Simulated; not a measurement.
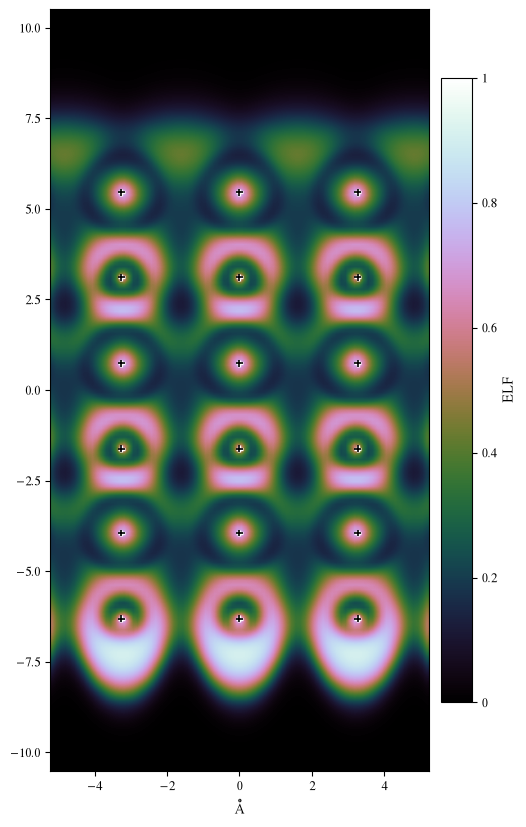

The ELF on a plane through atoms (crosses mark nuclei in the plane).

Method: DFT PBE, scalar-relativistic, plane waves, PAW.

Candidates:
A. InSb, a = 6.63 Å, b = 6.63 Å, c = 6.63 Å, α = 90.00°, β = 90.00°, γ = 90.00°. Space group F-43m; a cell that goes back to a database of computed crystals (as listed there, or changed since), not necessarily the ambient phase.
B. Mo2N, a = 4.25 Å, b = 4.25 Å, c = 8.03 Å, α = 90.00°, β = 90.00°, γ = 90.00°. Space group I4₁/amd; computed without spin polarisation.
C. SiNi (slab), a = 3.06 Å, b = 3.26 Å, c = 27.65 Å, α = 90.00°, β = 90.00°, γ = 90.00°. Computed without spin polarisation.

Q: Which system is this?

A: Candidate C: SiNi on the (100) plane of the calculation cell, a cut from vacuum to vacuum, which holds Si and Ni. Si–Ni (2.33 Å): the ELF peaks at about 0.80 in the valence shell of Si, 0.9 Å from its nucleus, and is about 0.50 at the midpoint. Si–Ni (2.38 Å): the ELF peaks at about 0.80 in the valence shell of Si, 0.9 Å from its nucleus, and is about 0.50 at the midpoint.

Wall time of the runs: PBE cell relaxation (2 runs, 2 to 6 atoms), 31 s to 4.3 min each on one thread of Arm Neoverse V1; PBE relaxation (12 atoms), 3.2 min on 2 threads of Intel Xeon at 2.6 GHz (Ice Lake). Each time covers all that its run computed. The hosts were shared, so the times are rough. The program was a development build.
